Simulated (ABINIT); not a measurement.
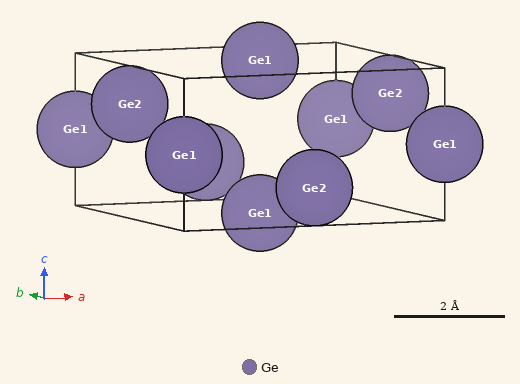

*The starting structure (spheres-only view of the cell 2 times as large as that of the calculation, set on its symmetry axes, seen at an oblique angle; atoms are numbered from 1 in the order of the input). An atom can appear more than once, as a periodic image.*

## Run report: Ge, geometry relaxation (part 1 of 3)

Ge (2 atoms in the cell), computed with Kohn-Sham DFT of a periodic cell, PBEsol, JTH PAW PBE v2.0, no spin polarisation (ABINIT 10.8.3).

The structure derives from a Materials Project entry.

**Input**
```
# Pseudopotentials
pp_dirpath "./"
pseudos "Ge.GGA_PBE-JTH.xml"

# Structure
acell 3*1.0 Angstrom
rprim
    -2.5744897190     2.5744897190     1.3974126432
     2.5744897190    -2.5744897190     1.3974126432
     2.5744897190     2.5744897190    -1.3974126432
ntypat 1
znucl 32
natom 2
typat 1 1
xred
     0.5000000000     0.5000000000     0.0000000000
     0.2500000000     0.7500000000     0.5000000000
chkprim 0
chksymtnons 0
tolsym 1.0e-6

# Plane-wave basis
ecut 22.0
pawecutdg 44.0
pawxcdev 0

# k points
kptopt 1
ngkpt 9 9 9
nshiftk 1
shiftk 0.0 0.0 0.0

# Exchange and correlation
ixc -116133

# Bands and occupations
nband 18
occopt 3
tsmear 0.00183747

# SCF cycle
nstep 100
tolvrs 1.0e-9

# Output
iomode 3
prtwf 0
prtden 0
prteig 0
prtebands 0
enunit 1

# Relaxation
ionmov 22
ntime 60
tolmxf 5.0e-5
optcell 2
dilatmx 1.08
ecutsm 0.5
```

Run on 1 thread of Intel Xeon (Granite Rapids), 32 GiB of memory available, shared host.

Run as:
```bash
abinit run.abi > log 2>&1
```

**Output**
```
.Version 10.8.3 of ABINIT
 Symmetries : space group I4_1/a m d (#141); Bravais tI (body-center tetrag.)
================================================================================
 Values of the parameters that define the memory need of the present run
     intxc =       0    ionmov =      22      iscf =      17    lmnmax =      18
     lnmax =       6     mgfft =      36  mpssoang =       3    mqgrid =    3001
     natom =       2  nloc_mem =       2    nspden =       1   nspinor =       1
    nsppol =       1      nsym =      16    n1xccc =       1    ntypat =       1
    occopt =       3   xclevel =       2
       mpw =        1574          nfft =       46656          nkpt =          75
 PAW method is used; the additional fine FFT grid is defined by:
   mgfftf=        48    nfftf =    110592
================================================================================
================================================================================

--------------------------------------------------------------------------------
------------- Echo of variables that govern the present computation ------------
--------------------------------------------------------------------------------
 -outvars: echo values of preprocessed input variables --------
            acell      1.8897261259E+00  1.8897261259E+00  1.8897261259E+00 Bohr
              amu      7.26100000E+01
          chkprim           0
      chksymtnons           0
          dilatmx      1.08000000E+00
             ecut      2.20000000E+01 Hartree
           ecutsm      5.00000000E-01 Hartree
           enunit           1
           ionmov          22
                       outvar_i_n : Printing only first  50 k-points.
              ixc     -116133
                       outvar_i_n : Printing only first  50 k-points.
         kptrlatt        9    0    0      0    9    0      0    0    9
          kptrlen      4.75330892E+01
            natom           2
            nband          18
            ngfft          36      36      36
          ngfftdg          48      48      48
             nkpt          75
            nstep         100
             nsym          16
            ntime          60
           ntypat           1
                       prtocc : prtvol=0, do not print more k-points.
           occopt           3
          optcell           2
        pawecutdg      4.40000000E+01 Hartree
         pawxcdev           0
           prtden           0
        prtebands           0
           prteig           0
            prtwf           0
            rprim     -2.5744897190E+00  2.5744897190E+00  1.3974126432E+00
                       2.5744897190E+00 -2.5744897190E+00  1.3974126432E+00
                       2.5744897190E+00  2.5744897190E+00 -1.3974126432E+00
          spgroup         141
           tolsym      1.00000000E-06
           tolvrs      1.00000000E-09
           tsmear      1.83747000E-03 Hartree
            typat      1  1
           useylm           1
                       outvars : Printing only first  50 k-points.
           xangst     -4.4950674966E-18 -4.4950674966E-18  1.3974126432E+00
                       2.5744897190E+00  9.2089001166E-17  6.9870632160E-01
            xcart     -8.4944464861E-18 -8.4944464861E-18  2.6407271805E+00
                       4.8650804829E+00  1.7402299141E-16  1.3203635903E+00
             xred      5.0000000000E-01  5.0000000000E-01 -1.7460032811E-18
                       2.5000000000E-01  7.5000000000E-01  5.0000000000E-01
            znucl       32.00000

================================================================================

 chkinp: Checking input parameters for consistency.

================================================================================
== DATASET  1 ==================================================================

--- !DatasetInfo
iteration_state: {dtset: 1, }
dimensions: {natom: 2, nkpt: 75, mband: 18, nsppol: 1, nspinor: 1, nspden: 1, mpw: 1574, }
cutoff_energies: {ecut:  22.0, pawecutdg:  44.0, }
electrons: {nelect:   2.80000000E+01, charge:   0.00000000E+00, occopt:   3.00000000E+00, tsmear:   1.83747000E-03, }
meta: {optdriver: 0, ionmov: 22, optcell: 2, iscf: 17, paral_kgb: 0, }
...

 Real(R)+Recip(G) space primitive vectors, cartesian coordinates (Bohr,Bohr^-1):
 R(1)= -4.8650805  4.8650805  2.6407272  G(1)=  0.0000000  0.1027732  0.1893418
 R(2)=  4.8650805 -4.8650805  2.6407272  G(2)=  0.1027732  0.0000000  0.1893418
 R(3)=  4.8650805  4.8650805 -2.6407272  G(3)=  0.1027732  0.1027732  0.0000000
 Unit cell volume ucvol=  2.5001357E+02 bohr^3
 Angles (23,13,12)=  9.73769836E+01  9.73769836E+01  1.38005201E+02 degrees

 Coarse grid specifications (used for wave-functions):

 getcut: wavevector=  0.0000  0.0000  0.0000  ngfft=  36  36  36
         ecut(hartree)=     25.661   => boxcut(ratio)=   2.14418

 Fine grid specifications (used for densities):

 getcut: wavevector=  0.0000  0.0000  0.0000  ngfft=  48  48  48
         ecut(hartree)=     51.322   => boxcut(ratio)=   2.01977

--- Pseudopotential description ------------------------------------------------
- pspini: atom type   1  psp file is ./Ge.GGA_PBE-JTH.xml
 Pseudopotential format is: paw10
 basis_size (lnmax)=  6 (lmn_size= 18), orbitals=   0   0   1   1   2   2
 Spheres core radius: rc_sph= 2.30476891
 Shapefunction is SIN type: shapef(r)=[sin(pi*r/rshp)/(pi*r/rshp)]**2
 Radius for shape functions =  1.99988291
 Compensation charge density is not taken into account in XC energy/potential

   1.13473484E+03                                ecore*ucvol(ha*bohr**3)
--------------------------------------------------------------------------------

================================================================================

=== [ionmov=22] Limited-memory Broyden-Fletcher-Goldfarb-Shanno method
================================================================================

--- Iteration: ( 1/60) Internal Cycle: (1/1)
--------------------------------------------------------------------------------

---SELF-CONSISTENT-FIELD CONVERGENCE--------------------------------------------

--- !BeginCycle
iteration_state: {dtset: 1, itime: 1, icycle: 1, }
solver: {iscf: 17, nstep: 100, nline: 4, wfoptalg: 10, }
tolerances: {tolvrs: 1.00E-09, }
...

     iter   Etot(hartree)      deltaE(h)  residm     nres2
 ETOT  1  -190.03981099218    -1.900E+02 7.580E+00 3.473E+00
 ETOT  2  -191.10329672007    -1.063E+00 5.232E-01 4.317E-01
 ETOT  3  -191.10266355836     6.332E-04 3.658E-01 1.160E-01
 ETOT  4  -191.10241446224     2.491E-04 1.039E-01 1.875E-02
 ETOT  5  -191.10234370986     7.075E-05 1.655E-02 6.328E-04
 ETOT  6  -191.10234407430    -3.644E-07 1.170E-02 1.284E-04
 ETOT  7  -191.10234445380    -3.795E-07 2.925E-03 3.934E-06
 ETOT  8  -191.10234446871    -1.491E-08 2.389E-03 4.108E-06
 ETOT  9  -191.10234445179     1.692E-08 8.491E-04 3.987E-07
 ETOT 10  -191.10234445262    -8.295E-10 4.679E-04 2.781E-08
 ETOT 11  -191.10234445261     8.981E-12 5.136E-04 2.187E-08
 ETOT 12  -191.10234445258     3.635E-11 3.575E-04 7.845E-09
 ETOT 13  -191.10234445257     5.400E-12 5.768E-04 8.092E-10

 At SCF step   13       nres2   =  8.09E-10 < tolvrs=  1.00E-09 =>converged.

 Cartesian components of stress tensor (hartree/bohr^3)
  sigma(1 1)=  2.09682497E-05  sigma(3 2)=  0.00000000E+00
  sigma(2 2)=  2.09682497E-05  sigma(3 1)=  0.00000000E+00
  sigma(3 3)=  3.46687466E-06  sigma(2 1)=  0.00000000E+00

--- !ResultsGS
iteration_state: {dtset: 1, itime: 1, icycle: 1, }
comment   : Summary of ground state results
lattice_vectors:
- [ -4.8650805,   4.8650805,   2.6407272, ]
- [  4.8650805,  -4.8650805,   2.6407272, ]
- [  4.8650805,   4.8650805,  -2.6407272, ]
lattice_lengths: [   7.36963,    7.36963,    7.36963, ]
lattice_angles: [ 97.377,  97.377, 138.005, ] # degrees, (23, 13, 12)
lattice_volume:   2.5001357E+02
convergence: {deltae:  5.400E-12, res2:  8.092E-10, residm:  5.768E-04, diffor: null, }
etotal    :  -1.91102344E+02
entropy   :   0.00000000E+00
fermie    :   3.33693348E-01
cartesian_stress_tensor: # hartree/bohr^3
- [  2.09682497E-05,   0.00000000E+00,   0.00000000E+00, ]
- [  0.00000000E+00,   2.09682497E-05,   0.00000000E+00, ]
- [  0.00000000E+00,   0.00000000E+00,   3.46687466E-06, ]
pressure_GPa:  -4.4527E-01
xred      :
- [  5.0000E-01,   5.0000E-01,  -1.7460E-18, Ge]
- [  2.5000E-01,   7.5000E-01,   5.0000E-01, Ge]
cartesian_forces: # hartree/bohr
- [ -2.91865599E-30,  -1.29718044E-30,  -5.97457330E-31, ]
- [  2.91865599E-30,   1.29718044E-30,   5.97457330E-31, ]
force_length_stats: {min:   3.24933611E-30, max:   3.24933611E-30, mean:   3.24933611E-30, }
...

 Integrated electronic density in atomic spheres:
 ------------------------------------------------
 Atom  Sphere_radius  Integrated_density
    1        2.30477         12.23728524
    2        2.30477         12.23728524

---OUTPUT-----------------------------------------------------------------------

 Cartesian coordinates (xcart) [bohr]
 -8.49444648608416E-18 -8.49444648608416E-18  2.64072718052889E+00
  4.86508048287528E+00  1.74022991412932E-16  1.32036359026445E+00
 Reduced coordinates (xred)
  5.00000000000000E-01  5.00000000000000E-01 -1.74600328113460E-18
  2.50000000000000E-01  7.50000000000000E-01  5.00000000000000E-01
 Cartesian forces (fcart) [Ha/bohr]; max,rms= 2.91866E-30 1.87601E-30 (free atoms)
 -2.91865599016488E-30 -1.29718044007328E-30 -5.97457329963951E-31
  2.91865599016488E-30  1.29718044007328E-30  5.97457329963951E-31
 Gradient of E wrt nuclear positions in reduced coordinates (gred)
 -6.31088724176809E-30  9.46633086265214E-30  1.89326617253043E-29
  6.31088724176810E-30 -9.46633086265214E-30 -1.89326617253043E-29
 Scale of Primitive Cell (acell) [bohr]
  1.88972612590778E+00  1.88972612590778E+00  1.88972612590778E+00
 Real space primitive translations (rprimd) [bohr]
 -4.86508048287528E+00  4.86508048287528E+00  2.64072718052889E+00
  4.86508048287528E+00 -4.86508048287528E+00  2.64072718052889E+00
  4.86508048287528E+00  4.86508048287528E+00 -2.64072718052889E+00
 Unitary Cell Volume (ucvol) [Bohr^3]=  2.50013572154586E+02
 Angles (23,13,12)= [degrees]
  9.73769836463745E+01  9.73769836463745E+01  1.38005200646932E+02
 Lengths [Bohr]
  7.36963067267907E+00  7.36963067267907E+00  7.36963067267907E+00
 Stress tensor in cartesian coordinates (strten) [Ha/bohr^3]
  2.09682496522569E-05  0.00000000000000E+00  0.00000000000000E+00
  0.00000000000000E+00  2.09682496522569E-05  0.00000000000000E+00
  0.00000000000000E+00  0.00000000000000E+00  3.46687466143067E-06
 Total energy (etotal) [Ha]= -1.91102344452571E+02

--- Iteration: ( 2/60) Internal Cycle: (1/1)
--------------------------------------------------------------------------------

---SELF-CONSISTENT-FIELD CONVERGENCE--------------------------------------------

--- !BeginCycle
iteration_state: {dtset: 1, itime: 2, icycle: 1, }
solver: {iscf: 17, nstep: 100, nline: 4, wfoptalg: 10, }
tolerances: {tolvrs: 1.00E-09, }
...

     iter   Etot(hartree)      deltaE(h)  residm     nres2
 ETOT  1  -191.10237141922    -1.911E+02 1.152E+01 9.955E-03
 ETOT  2  -191.10235424964     1.717E-05 4.417E-02 8.675E-04
 ETOT  3  -191.10235120947     3.040E-06 1.133E-02 1.758E-04
 ETOT  4  -191.10235041854     7.909E-07 8.838E-03 1.413E-05
 ETOT  5  -191.10235038844     3.010E-08 6.964E-03 2.046E-06
 ETOT  6  -191.10235038697     1.468E-09 1.184E-03 2.392E-07
 ETOT  7  -191.10235038610     8.730E-10 2.482E-04 1.671E-08
 ETOT  8  -191.10235038613    -3.243E-11 1.203E-03 3.512E-09
 ETOT  9  -191.10235038613     9.948E-13 2.468E-04 1.171E-09
 ETOT 10  -191.10235038613     9.948E-13 1.160E-03 1.361E-10

 At SCF step   10       nres2   =  1.36E-10 < tolvrs=  1.00E-09 =>converged.

 Cartesian components of stress tensor (hartree/bohr^3)
  sigma(1 1)=  1.63997833E-05  sigma(3 2)=  0.00000000E+00
  sigma(2 2)=  1.63997833E-05  sigma(3 1)=  0.00000000E+00
  sigma(3 3)=  1.41999313E-06  sigma(2 1)=  0.00000000E+00

--- !ResultsGS
iteration_state: {dtset: 1, itime: 2, icycle: 1, }
comment   : Summary of ground state results
lattice_vectors:
- [ -4.8620201,   4.8620201,   2.6404525, ]
- [  4.8620201,  -4.8620201,   2.6404525, ]
- [  4.8620201,   4.8620201,  -2.6404525, ]
lattice_lengths: [   7.36549,    7.36549,    7.36549, ]
lattice_angles: [ 97.384,  97.384, 137.985, ] # degrees, (23, 13, 12)
lattice_volume:   2.4967316E+02
convergence: {deltae:  9.948E-13, res2:  1.361E-10, residm:  1.160E-03, diffor: null, }
etotal    :  -1.91102350E+02
entropy   :   0.00000000E+00
fermie    :   3.34379212E-01
cartesian_stress_tensor: # hartree/bohr^3
- [  1.63997833E-05,   0.00000000E+00,   0.00000000E+00, ]
- [  0.00000000E+00,   1.63997833E-05,   0.00000000E+00, ]
- [  0.00000000E+00,   0.00000000E+00,   1.41999313E-06, ]
pressure_GPa:  -3.3559E-01
xred      :
- [  5.0000E-01,   5.0000E-01,  -1.7460E-18, Ge]
- [  2.5000E-01,   7.5000E-01,   5.0000E-01, Ge]
cartesian_forces: # hartree/bohr
- [ -4.86748853E-31,  -8.11248089E-31,  -1.11065828E-46, ]
- [  4.86748853E-31,   8.11248089E-31,   1.11065828E-46, ]
force_length_stats: {min:   9.46069716E-31, max:   9.46069716E-31, mean:   9.46069716E-31, }
...

 Integrated electronic density in atomic spheres:
 ------------------------------------------------
 Atom  Sphere_radius  Integrated_density
    1        2.30477         12.24009785
    2        2.30477         12.24009785

---OUTPUT-----------------------------------------------------------------------

 Cartesian coordinates (xcart) [bohr]
 -8.48910307584877E-18 -8.48910307584877E-18  2.64045252842439E+00
  4.86202011621099E+00 -2.69896333960406E-16  1.32022626421220E+00
 Reduced coordinates (xred)
  5.00000000000000E-01  5.00000000000000E-01 -1.74600328113500E-18
  2.50000000000000E-01  7.50000000000000E-01  5.00000000000000E-01
 Cartesian forces (fcart) [Ha/bohr]; max,rms= 8.11248E-31 5.46214E-31 (free atoms)
 -4.86748853171618E-31 -8.11248088619364E-31 -1.11065828332681E-46
  4.86748853171618E-31  8.11248088619364E-31  1.11065828332681E-46
 Gradient of E wrt nuclear positions in reduced coordinates (gred)
  1.57772181044202E-30 -1.57772181044202E-30  6.31088724176809E-30
 -1.57772181044202E-30  1.57772181044202E-30 -6.31088724176809E-30
 Scale of Primitive Cell (acell) [bohr]
  7.36549175383038E+00  7.36549175383038E+00  7.36549175383038E+00
 Real space primitive translations (rprimd) [bohr]
 -4.86202011621099E+00  4.86202011621099E+00  2.64045252842439E+00
  4.86202011621099E+00 -4.86202011621099E+00  2.64045252842439E+00
  4.86202011621099E+00  4.86202011621099E+00 -2.64045252842439E+00
 Unitary Cell Volume (ucvol) [Bohr^3]=  2.49673159997668E+02
 Angles (23,13,12)= [degrees]
  9.73837782175662E+01  9.73837782175662E+01  1.37985062145676E+02
 Lengths [Bohr]
  7.36549175383038E+00  7.36549175383038E+00  7.36549175383038E+00
 Stress tensor in cartesian coordinates (strten) [Ha/bohr^3]
  1.63997833296792E-05  0.00000000000000E+00  0.00000000000000E+00
  0.00000000000000E+00  1.63997833296757E-05  0.00000000000000E+00
  0.00000000000000E+00  0.00000000000000E+00  1.41999312715593E-06
 Total energy (etotal) [Ha]= -1.91102350386128E+02

 Difference of energy with previous step (new-old):
           Absolute (Ha)=-5.93356E-06
           Relative     =-3.10491E-08

--- Iteration: ( 3/60) Internal Cycle: (1/1)
--------------------------------------------------------------------------------

---SELF-CONSISTENT-FIELD CONVERGENCE--------------------------------------------

--- !BeginCycle
iteration_state: {dtset: 1, itime: 3, icycle: 1, }
solver: {iscf: 17, nstep: 100, nline: 4, wfoptalg: 10, }
tolerances: {tolvrs: 1.00E-09, }
...
```

Run time: the PBEsol cell relaxation behind this (2 atoms in its input) took 3.8 min of wall time on one thread of Intel Xeon 6975P-C (Granite Rapids). The machine was shared with other jobs.
